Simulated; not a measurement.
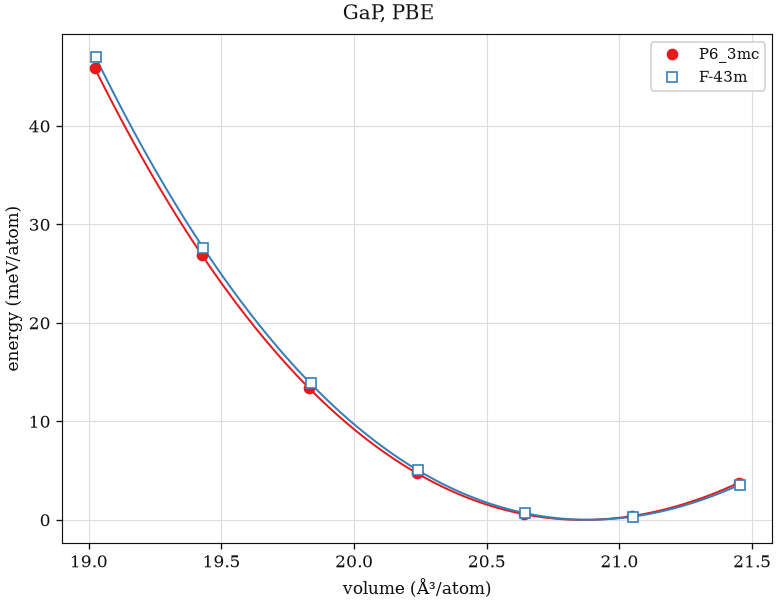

Plotted: energy against volume, with one curve for each structure, for GaP. Each energy curve has its own zero, so the curves don't rank the structures.

How it was computed, with an electronic-structure code: plane-wave DFT, no spin polarisation; energies at scaled volumes of the given cell, shape and fractions fixed, counted from the fit's minimum, third-order Birch-Murnaghan fit. Level: PBE.

```
       setting        value
   occupations  Fermi–Dirac
smearing width      0.05 eV
```

Settings that differ: P6_3mc: density cutoff 1680 eV, wave cutoff 420 eV, k mesh 8×8×4, potentials unnamed-code-PAW-small-core; F-43m: density cutoff 14400 eV, wave cutoff 3600 eV, k mesh 8×8×8, potentials JTH PAW.

Give the values behind the plot as a table.

P6_3mc:
```json
{"volume (Å³/atom)": "19.02", "energy (meV/atom)": "45.91"}
{"volume (Å³/atom)": "19.43", "energy (meV/atom)": "26.88"}
{"volume (Å³/atom)": "19.83", "energy (meV/atom)": "13.35"}
{"volume (Å³/atom)": "20.24", "energy (meV/atom)": "4.74"}
{"volume (Å³/atom)": "20.64", "energy (meV/atom)": "0.57"}
{"volume (Å³/atom)": "21.05", "energy (meV/atom)": "0.38"}
{"volume (Å³/atom)": "21.45", "energy (meV/atom)": "3.77"}
```

F-43m:
```json
{"volume (Å³/atom)": "19.03", "energy (meV/atom)": "46.99"}
{"volume (Å³/atom)": "19.43", "energy (meV/atom)": "27.66"}
{"volume (Å³/atom)": "19.84", "energy (meV/atom)": "13.86"}
{"volume (Å³/atom)": "20.24", "energy (meV/atom)": "5.03"}
{"volume (Å³/atom)": "20.65", "energy (meV/atom)": "0.67"}
{"volume (Å³/atom)": "21.05", "energy (meV/atom)": "0.32"}
{"volume (Å³/atom)": "21.45", "energy (meV/atom)": "3.57"}
```

Limits of the calculation: the atomic fractions, and in a volume scan the shape, are frozen while scaling, which makes layered, chain and framework solids too stiff.

Of two timed runs behind this (PBE equation of state; inputs of 2 to 4 atoms), the shorter needed 20 s of wall time and the longer 1.8 min, on 2 threads of Arm Neoverse V1 or Arm Neoverse V2. The hosts were shared with other jobs. The program was a development build.
